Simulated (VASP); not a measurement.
**Single-point calculation of Ge (part 4 of 4)**

Ge (Fd-3m, 36 atoms in the cell); Kohn-Sham DFT of a periodic cell, PBEsol, VASP PAW PBE potentials, recommended, no spin polarisation (VASP 6.6.1); cutoff 350 eV, 2×2×3 k-mesh, Gaussian smearing of 0.02 eV. The structure derives from an entry of the Crystallography Open Database. It belongs to a series of runs on one base structure; here: grid = ENCUT=350 dk=0.45 cell=3x3x2 ISMEAR=0 SIGMA=0.02 LREAL=Auto EDIFF=1e-06. The settings are looser than a standard set-up, so the numbers are not reference values.

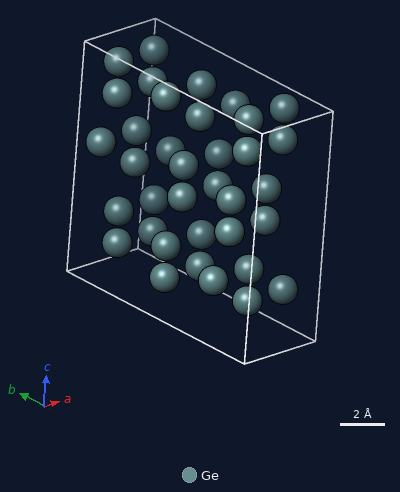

The structure as given in the input (spheres-only view of the reduced cell, seen at an oblique angle). An atom can appear more than once, as a periodic image.

Parts of OUTCAR, continued:
```
     90     -19.7284      2.00000
     91     -19.7267      2.00000
     92     -19.7267      2.00000
     93     -19.7267      2.00000
     94     -19.7267      2.00000
     95     -19.7228      2.00000
     96     -19.7228      2.00000
     97     -19.7228      2.00000
     98     -19.7228      2.00000
     99     -19.7100      2.00000
    100     -19.6994      2.00000
    101     -19.6994      2.00000
    102     -19.6994      2.00000
    103     -19.6946      2.00000
    104     -19.6946      2.00000
    105     -19.6941      2.00000
    106     -19.6941      2.00000
    107     -19.6909      2.00000
    108     -19.6863      2.00000
    109     -19.6863      2.00000
    110     -19.6863      2.00000
    111     -19.6863      2.00000
    112     -19.6808      2.00000
    113     -19.6808      2.00000
    114     -19.6679      2.00000
    115     -19.6679      2.00000
    116     -19.6677      2.00000
    117     -19.6677      2.00000
    118     -19.6677      2.00000
    119     -19.6677      2.00000
    120     -19.6677      2.00000
    121     -19.6675      2.00000
    122     -19.6675      2.00000
    123     -19.6644      2.00000
    124     -19.6644      2.00000
    125     -19.6572      2.00000
    126     -19.6572      2.00000
    127     -19.6533      2.00000
    128     -19.6497      2.00000
    129     -19.6497      2.00000
    130     -19.6497      2.00000
    131     -19.6497      2.00000
    132     -19.6481      2.00000
    133     -19.6481      2.00000
    134     -19.6467      2.00000
    135     -19.6454      2.00000
    136     -19.6454      2.00000
    137     -19.6454      2.00000
    138     -19.6397      2.00000
    139     -19.6397      2.00000
    140     -19.6277      2.00000
    141     -19.6246      2.00000
    142     -19.6214      2.00000
    143     -19.6214      2.00000
    144     -19.6214      2.00000
    145     -19.5948      2.00000
    146     -19.5948      2.00000
    147     -19.5923      2.00000
    148     -19.5901      2.00000
    149     -19.5901      2.00000
    150     -19.5901      2.00000
    151     -19.5783      2.00000
    152     -19.5773      2.00000
    153     -19.5773      2.00000
    154     -19.5767      2.00000
    155     -19.5766      2.00000
    156     -19.5766      2.00000
    157     -19.5724      2.00000
    158     -19.5724      2.00000
    159     -19.5704      2.00000
    160     -19.5697      2.00000
    161     -19.5697      2.00000
    162     -19.5679      2.00000
    163     -19.5679      2.00000
    164     -19.5679      2.00000
    165     -19.5679      2.00000
    166     -19.5667      2.00000
    167     -19.5667      2.00000
    168     -19.5667      2.00000
    169     -19.5667      2.00000
    170     -19.5644      2.00000
    171     -19.5644      2.00000
    172     -19.5642      2.00000
    173     -19.5642      2.00000
    174     -19.5601      2.00000
    175     -19.5579      2.00000
    176     -19.5579      2.00000
    177     -19.5579      2.00000
    178     -19.5579      2.00000
    179     -19.5546      2.00000
    180     -19.5546      2.00000
    181      -7.5903      2.00000
    182      -7.0426      2.00000
    183      -6.7161      2.00000
    184      -6.7161      2.00000
    185      -6.7161      2.00000
    186      -5.9892      2.00000
    187      -5.9892      2.00000
    188      -5.8010      2.00000
    189      -5.8010      2.00000
    190      -5.8010      2.00000
    191      -5.8010      2.00000
    192      -5.6543      2.00000
    193      -5.6543      2.00000
    194      -5.0693      2.00000
    195      -4.9290      2.00000
    196      -4.9290      2.00000
    197      -3.9576      2.00000
    198      -3.9576      2.00000
    199      -3.9576      2.00000
    200      -3.9576      2.00000
    201      -3.0119      2.00000
    202      -3.0119      2.00000
    203      -2.8351      2.00000
    204      -2.5537      2.00000
    205      -2.5537      2.00000
    206      -2.0140      2.00000
    207      -2.0140      2.00000
    208      -1.9066      2.00000
    209      -1.9066      2.00000
    210      -1.9066      2.00000
    211      -1.9066      2.00000
    212      -0.5630      2.00000
    213      -0.5630      2.00000
    214      -0.5630      2.00000
    215       0.1429      2.00000
    216       0.6880      2.00000
    217       0.6880      2.00000
    218       1.0996      2.00000
    219       1.1068      2.00000
    220       1.1068      2.00000
    221       1.1068      2.00000
    222       1.1068      2.00000
    223       1.1434      2.00000
    224       1.1434      2.00000
    225       1.1434      2.00000
    226       1.1434      2.00000
    227       1.5173      2.00000
    228       1.5173      2.00000
    229       1.6852      2.00000
    230       1.7242      2.00000
    231       1.7242      2.00000
    232       1.9674      2.00000
    233       1.9674      2.00000
    234       2.0936      2.00000
    235       2.2974      2.00000
    236       2.4075      2.00000
    237       2.4075      2.00000
    238       2.4075      2.00000
    239       2.4075      2.00000
    240       2.5604      2.00000
    241       2.5604      2.00000
    242       2.5604      2.00000
    243       2.8924      2.00000
    244       2.8924      2.00000
    245       2.9580      2.00000
    246       2.9580      2.00000
    247       2.9580      2.00000
    248       3.3831      2.00000
    249       3.3831      2.00000
    250       4.1740      2.00000
    251       4.3451      2.00000
    252       4.3451      2.00000
    253       5.7847      0.00000
    254       5.8349      0.00000
    255       6.4309      0.00000
    256       6.4312      0.00000
    257       6.5752      0.00000
    258       6.5766      0.00000
    259       6.5813      0.00000
    260       6.5813      0.00000
    261       6.5921      0.00000
    262       7.4949      0.00000
    263       7.5141      0.00000
    264       7.5575      0.00000

------------------------ aborting loop because EDIFF is reached ----------------------------------------

  FORCE on cell =-STRESS in cart. coord.  units (eV):
  Direction    XX          YY          ZZ          XY          YZ          ZX
  --------------------------------------------------------------------------------------
  -------------------------------------------------------------------------------------
  Total        3.0799418      3.0799418      3.0789351      0.0031235      0.0005286      0.0005288
  in kB        6.0547080      6.0547080      6.0527290      0.0061403      0.0010391      0.0010395
  external PRESSURE =       6.0540483 kB  Pullay stress =       0.0000000 kB

 VOLUME and BASIS-vectors are now :
 -----------------------------------------------------------------------------
  energy-cutoff  :      350.00
  volume of cell :      815.00
      direct lattice vectors                 reciprocal lattice vectors
     0.000000000  8.486730000  8.486730000    -0.058915507  0.058915507  0.058915507
     8.486730000  0.000000000  8.486730000     0.058915507 -0.058915507  0.058915507
     5.657820000  5.657820000  0.000000000     0.088373260  0.088373260 -0.088373260

 POSITION                                       TOTAL-FORCE (eV/Angst)
 -----------------------------------------------------------------------------------
      4.24336      4.24336      4.24336        -0.000011     -0.000011     -0.000051
      7.07227      7.07227      4.24336        -0.000011     -0.000011     -0.000051
      7.07227      4.24336      7.07227        -0.000011     -0.000011     -0.000051
      9.90118      7.07227      7.07227        -0.000011     -0.000011     -0.000051
      9.90119      4.24336      9.90119        -0.000011     -0.000011     -0.000051
     12.73010      7.07227      9.90119        -0.000011     -0.000011     -0.000051
      4.24336      7.07227      7.07227        -0.000011     -0.000011     -0.000051
      7.07227      9.90118      7.07227        -0.000011     -0.000011     -0.000051
      7.07227      7.07227      9.90118        -0.000011     -0.000011     -0.000051
      9.90118      9.90118      9.90118        -0.000011     -0.000011     -0.000051
      9.90119      7.07227     12.73009        -0.000011     -0.000011     -0.000051
     12.73010      9.90118     12.73009        -0.000011     -0.000011     -0.000051
      4.24336      9.90119      9.90119        -0.000011     -0.000011     -0.000051
      7.07227     12.73010      9.90119        -0.000011     -0.000011     -0.000051
      7.07227      9.90119     12.73009        -0.000011     -0.000011     -0.000051
      9.90118     12.73010     12.73009        -0.000011     -0.000011     -0.000051
      9.90119      9.90119     15.55901        -0.000011     -0.000011     -0.000051
     12.73010     12.73010     15.55901        -0.000011     -0.000011     -0.000051
      2.82891      2.82891      2.82891         0.000011      0.000011      0.000051
      5.65782      5.65782      2.82891         0.000011      0.000011      0.000051
      5.65782      2.82891      5.65782         0.000011      0.000011      0.000051
      8.48673      5.65782      5.65782         0.000011      0.000011      0.000051
      8.48673      2.82891      8.48673         0.000011      0.000011      0.000051
     11.31564      5.65782      8.48673         0.000011      0.000011      0.000051
      2.82891      5.65782      5.65782         0.000011      0.000011      0.000051
      5.65782      8.48673      5.65782         0.000011      0.000011      0.000051
      5.65782      5.65782      8.48673         0.000011      0.000011      0.000051
      8.48673      8.48673      8.48673         0.000011      0.000011      0.000051
      8.48673      5.65782     11.31564         0.000011      0.000011      0.000051
     11.31564      8.48673     11.31564         0.000011      0.000011      0.000051
      2.82891      8.48673      8.48673         0.000011      0.000011      0.000051
      5.65782     11.31564      8.48673         0.000011      0.000011      0.000051
      5.65782      8.48673     11.31564         0.000011      0.000011      0.000051
      8.48673     11.31564     11.31564         0.000011      0.000011      0.000051
      8.48673      8.48673     14.14455         0.000011      0.000011      0.000051
     11.31564     11.31564     14.14455         0.000011      0.000011      0.000051
 -----------------------------------------------------------------------------------
    total drift:                                0.000675      0.000675     -0.000689

  FREE ENERGIE OF THE ION-ELECTRON SYSTEM (eV)
  ---------------------------------------------------
  free  energy   TOTEN  =      -176.9340151871 eV

  energy  without entropy=     -176.9310549590  energy(sigma->0) =     -176.93253507
```

CONTCAR:
```
Ge
   1.00000000000000
     0.0000000000000000    8.4867299999999997    8.4867299999999997
     8.4867299999999997    0.0000000000000000    8.4867299999999997
     5.6578200000000001    5.6578200000000001    0.0000000000000000
  Ge
    36
Direct
     0.2500000000000000    0.2500000000000000    0.3750000000000000
     0.2500000000000000    0.2500000000000000    0.8750000000000000
     0.2500000000000000    0.5833333332999970    0.3750000000000000
     0.2500000000000000    0.5833333332999970    0.8750000000000000
     0.2500000000000000    0.9166666667000030    0.3750000000000000
     0.2500000000000000    0.9166666667000030    0.8750000000000000
     0.5833333332999970    0.2500000000000000    0.3750000000000000
     0.5833333332999970    0.2500000000000000    0.8750000000000000
     0.5833333332999970    0.5833333332999970    0.3750000000000000
     0.5833333332999970    0.5833333332999970    0.8750000000000000
     0.5833333332999970    0.9166666667000030    0.3750000000000000
     0.5833333332999970    0.9166666667000030    0.8750000000000000
     0.9166666667000030    0.2500000000000000    0.3750000000000000
     0.9166666667000030    0.2500000000000000    0.8750000000000000
     0.9166666667000030    0.5833333332999970    0.3750000000000000
     0.9166666667000030    0.5833333332999970    0.8750000000000000
     0.9166666667000030    0.9166666667000030    0.3750000000000000
     0.9166666667000030    0.9166666667000030    0.8750000000000000
     0.1666666667000030    0.1666666667000030    0.2500000000000000
     0.1666666667000030    0.1666666667000030    0.7500000000000000
     0.1666666667000030    0.5000000000000000    0.2500000000000000
     0.1666666667000030    0.5000000000000000    0.7500000000000000
     0.1666666667000030    0.8333333332999970    0.2500000000000000
     0.1666666667000030    0.8333333332999970    0.7500000000000000
     0.5000000000000000    0.1666666667000030    0.2500000000000000
     0.5000000000000000    0.1666666667000030    0.7500000000000000
     0.5000000000000000    0.5000000000000000    0.2500000000000000
     0.5000000000000000    0.5000000000000000    0.7500000000000000
     0.5000000000000000    0.8333333332999970    0.2500000000000000
     0.5000000000000000    0.8333333332999970    0.7500000000000000
     0.8333333332999970    0.1666666667000030    0.2500000000000000
     0.8333333332999970    0.1666666667000030    0.7500000000000000
     0.8333333332999970    0.5000000000000000    0.2500000000000000
     0.8333333332999970    0.5000000000000000    0.7500000000000000
     0.8333333332999970    0.8333333332999970    0.2500000000000000
     0.8333333332999970    0.8333333332999970    0.7500000000000000

  0.00000000E+00  0.00000000E+00  0.00000000E+00
  0.00000000E+00  0.00000000E+00  0.00000000E+00
  0.00000000E+00  0.00000000E+00  0.00000000E+00
  0.00000000E+00  0.00000000E+00  0.00000000E+00
  0.00000000E+00  0.00000000E+00  0.00000000E+00
  0.00000000E+00  0.00000000E+00  0.00000000E+00
  0.00000000E+00  0.00000000E+00  0.00000000E+00
  0.00000000E+00  0.00000000E+00  0.00000000E+00
  0.00000000E+00  0.00000000E+00  0.00000000E+00
  0.00000000E+00  0.00000000E+00  0.00000000E+00
  0.00000000E+00  0.00000000E+00  0.00000000E+00
  0.00000000E+00  0.00000000E+00  0.00000000E+00
  0.00000000E+00  0.00000000E+00  0.00000000E+00
  0.00000000E+00  0.00000000E+00  0.00000000E+00
  0.00000000E+00  0.00000000E+00  0.00000000E+00
  0.00000000E+00  0.00000000E+00  0.00000000E+00
  0.00000000E+00  0.00000000E+00  0.00000000E+00
  0.00000000E+00  0.00000000E+00  0.00000000E+00
  0.00000000E+00  0.00000000E+00  0.00000000E+00
  0.00000000E+00  0.00000000E+00  0.00000000E+00
  0.00000000E+00  0.00000000E+00  0.00000000E+00
  0.00000000E+00  0.00000000E+00  0.00000000E+00
  0.00000000E+00  0.00000000E+00  0.00000000E+00
  0.00000000E+00  0.00000000E+00  0.00000000E+00
  0.00000000E+00  0.00000000E+00  0.00000000E+00
  0.00000000E+00  0.00000000E+00  0.00000000E+00
  0.00000000E+00  0.00000000E+00  0.00000000E+00
  0.00000000E+00  0.00000000E+00  0.00000000E+00
  0.00000000E+00  0.00000000E+00  0.00000000E+00
  0.00000000E+00  0.00000000E+00  0.00000000E+00
  0.00000000E+00  0.00000000E+00  0.00000000E+00
  0.00000000E+00  0.00000000E+00  0.00000000E+00
  0.00000000E+00  0.00000000E+00  0.00000000E+00
  0.00000000E+00  0.00000000E+00  0.00000000E+00
  0.00000000E+00  0.00000000E+00  0.00000000E+00
  0.00000000E+00  0.00000000E+00  0.00000000E+00
```

This output came from the following input.

INCAR:
```
PREC = Accurate
ENCUT = 350
EDIFF = 1E-6
ISMEAR = 0
SIGMA = 0.02
LREAL = Auto
LASPH = True
NELM = 120
ALGO = Fast
ISIF = 2
LWAVE = False
LCHARG = False
GGA = PS
NBANDS = 264
NCORE = 1
KPAR = 2
```

KPOINTS:
```
Automatic mesh
0
Gamma
  2 2 3
```

POSCAR:
```
Ge
1.0
    0.0000000000      8.4867300000      8.4867300000
    8.4867300000      0.0000000000      8.4867300000
    5.6578200000      5.6578200000      0.0000000000
Ge
36
Direct
    0.2500000000      0.2500000000      0.3750000000
    0.2500000000      0.2500000000      0.8750000000
    0.2500000000      0.5833333333      0.3750000000
    0.2500000000      0.5833333333      0.8750000000
    0.2500000000      0.9166666667      0.3750000000
    0.2500000000      0.9166666667      0.8750000000
    0.5833333333      0.2500000000      0.3750000000
    0.5833333333      0.2500000000      0.8750000000
    0.5833333333      0.5833333333      0.3750000000
    0.5833333333      0.5833333333      0.8750000000
    0.5833333333      0.9166666667      0.3750000000
    0.5833333333      0.9166666667      0.8750000000
    0.9166666667      0.2500000000      0.3750000000
    0.9166666667      0.2500000000      0.8750000000
    0.9166666667      0.5833333333      0.3750000000
    0.9166666667      0.5833333333      0.8750000000
    0.9166666667      0.9166666667      0.3750000000
    0.9166666667      0.9166666667      0.8750000000
    0.1666666667      0.1666666667      0.2500000000
    0.1666666667      0.1666666667      0.7500000000
    0.1666666667      0.5000000000      0.2500000000
    0.1666666667      0.5000000000      0.7500000000
    0.1666666667      0.8333333333      0.2500000000
    0.1666666667      0.8333333333      0.7500000000
    0.5000000000      0.1666666667      0.2500000000
    0.5000000000      0.1666666667      0.7500000000
    0.5000000000      0.5000000000      0.2500000000
    0.5000000000      0.5000000000      0.7500000000
    0.5000000000      0.8333333333      0.2500000000
    0.5000000000      0.8333333333      0.7500000000
    0.8333333333      0.1666666667      0.2500000000
    0.8333333333      0.1666666667      0.7500000000
    0.8333333333      0.5000000000      0.2500000000
    0.8333333333      0.5000000000      0.7500000000
    0.8333333333      0.8333333333      0.2500000000
    0.8333333333      0.8333333333      0.7500000000
```

Launched with:
```bash
cat potpaw_PBE.64/Ge_d/POTCAR > POTCAR
mpirun -np 4 vasp_std > vasp.out
```

Key numbers:

| quantity | value |
| --- | --- |
| outcome | converged |
| space group (tolerance 0.01 Å) | Fd-3m (227) |
| electrons treated | 504 |
| free energy | −176.9340 eV |
| gap on the k-point mesh | none (metallic) |
| pressure | 0.61 GPa |
| largest force (length of the vector) | under 0.001 eV/Å |
| hardware | 4 threads of Intel Xeon (Granite Rapids), 64 GiB of memory available, shared host |

Remarks:

Settings noted for this run: grid = ENCUT=350 dk=0.45 cell=3x3x2 ISMEAR=0 SIGMA=0.02 LREAL=Auto EDIFF=1e-06. The settings depart from the standard set-up of this series, which can bear on the numbers.
